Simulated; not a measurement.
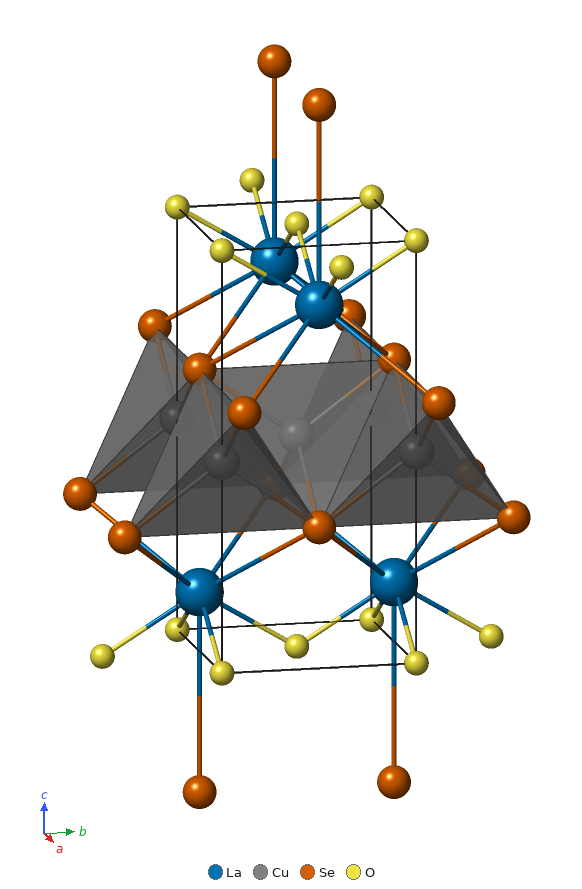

A polyhedral picture of a crystal structure, seen slightly off an axis. One conventional unit cell is framed, with atoms on its boundary repeated. Some atoms of the next cells are drawn as well.

LaCuSeO, space group P4/nmm (No. 129), a = 4.057 Å, b = 4.057 Å, c = 8.817 Å, α = 90.00°, β = 90.00°, γ = 90.00°. The structure comes from a structure as deposited in the Crystallography Open Database. Earlier steps of the study may have refined or changed the cell and positions. The program was used for an electronic-structure calculation on it.

This one geometry was computed with an electronic-structure code (DFT, plane waves, PAW) at six levels of theory: PBE, PBE0, dielectric-dependent PBE0 (fraction 1/eps_inf of PBE), PBE with spin-orbit coupling, r2SCAN and HSE06. It was relaxed beforehand with r2SCAN.

### How does the band gap change with the level of theory?

PBE with spin-orbit coupling: a gap of 1.44 eV, direct; PBE: a gap of 1.50 eV, direct; r2SCAN: a gap of 1.84 eV, direct; dielectric-dependent PBE0 (fraction 1/eps_inf of PBE): a gap of 2.45 eV, direct; HSE06: a gap of 2.73 eV, direct; PBE0: a gap of 3.43 eV, direct.

### Collect the results in a table.

| level | cutoff (eV) | k-mesh of the run's cell | gap (eV) | pressure (GPa) |
| --- | --- | --- | --- | --- |
| PBE | 420 | 6×6×4 | 1.50 | 1.3 |
| PBE0 | 420 | 4×4×2 | 3.43 | 0.2 |
| dielectric-dependent PBE0 (fraction 1/eps_inf of PBE) | 420 | 4×4×2 | 2.45 | 0.7 |
| PBE with spin-orbit coupling | 420 | 6×6×4 | 1.44 | 1.3 |
| r2SCAN | 500 | 6×6×4 | 1.84 | 0.0 |
| HSE06 | 420 | 4×4×2 | 2.73 | 0.2 |

Gaps are taken on the k-mesh or band path of each run.

Run times: 6 timed runs behind this (inputs of 8 atoms) needed 11 s to 3.5 min of wall time each (median 92 s), on 4 threads of Arm Neoverse V1. For example: PBE band structure, 11 s; r2SCAN single point, 14 s; PBE0 single point, 2 min; HSE06 single point, 2 min. Launch command: `dft run input.yaml --threads 4 --pin off --max-ram 7372MiB --backend cpu --events-out ev --progress --plain --runs-dir out`. This isn't a like-for-like benchmark. The hosts were shared, and the program was a development build.
